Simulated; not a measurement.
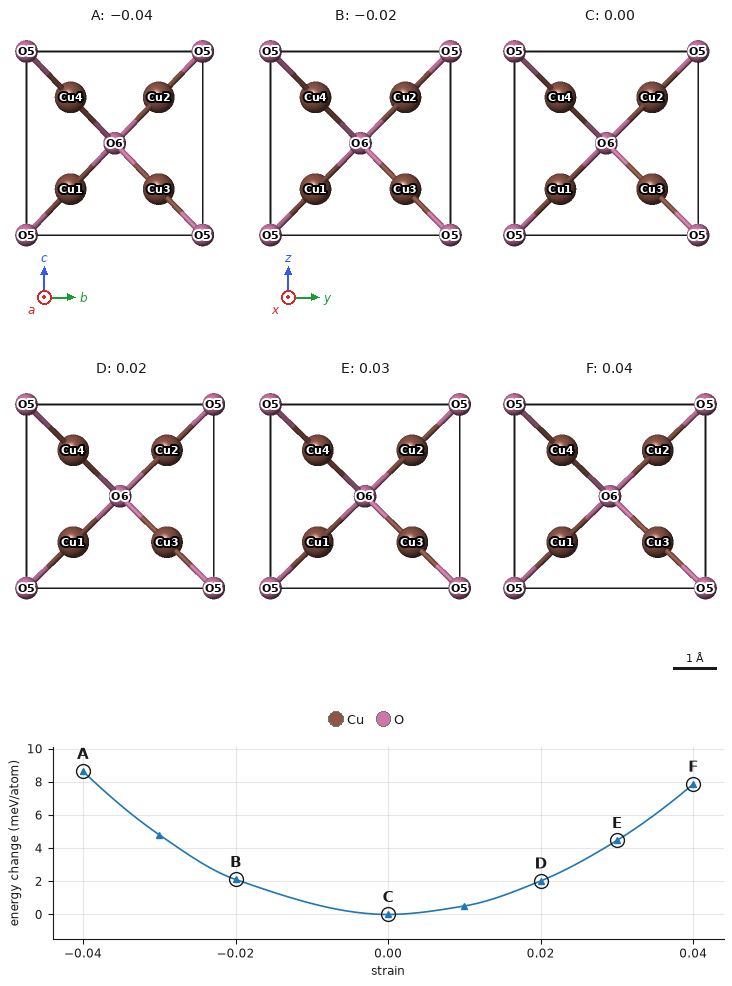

Solid Cu₂O (Pn-3m): the cell is strained along y alone, with the atoms kept at their fractional coordinates. x, y and z are the Cartesian axes of the input. The lettered frames are marked on the plot. Style: ball-and-stick. Shown: the cell of the calculation, along the a axis.

Level of theory: DFT PBE, scalar-relativistic, plane waves, PAW. (plane-wave cutoff 420 eV; k-point mesh 8 × 8 × 8; occupations gaussian; smearing width 0.05 eV; no spin polarisation). Energies (free energies at the smearing named) are counted from the relaxed crystal.

> Read off the main features of the energy profile.

The lowest computed point lies at the strain 0.00 (0.0 meV/atom). The curvature at zero strain, (1/V) d²E/dε², is about 130 GPa; it is C₂₂ with clamped ions. The distortion takes the space group from Pn-3m to P4_2/nnm. At the strain −0.04 the cell of the drawing goes b 4.298 → 4.126 Å.

The computed points:

| strain | energy change (meV/atom) |
| --- | --- |
| −0.040 | 8.6 |
| −0.030 | 4.8 |
| −0.020 | 2.1 |
| 0.000 | 0.0 |
| 0.010 | 0.5 |
| 0.020 | 2.0 |
| 0.030 | 4.5 |
| 0.040 | 7.9 |

Cost: 8 of the runs behind this (PBE single point; inputs of 6 atoms) took 21 to 52 s of wall time each (median 42 s), on one thread of Intel Xeon at 2.5 GHz (Skylake/Cascade Lake). The hosts were shared with other jobs. The program was a development build.
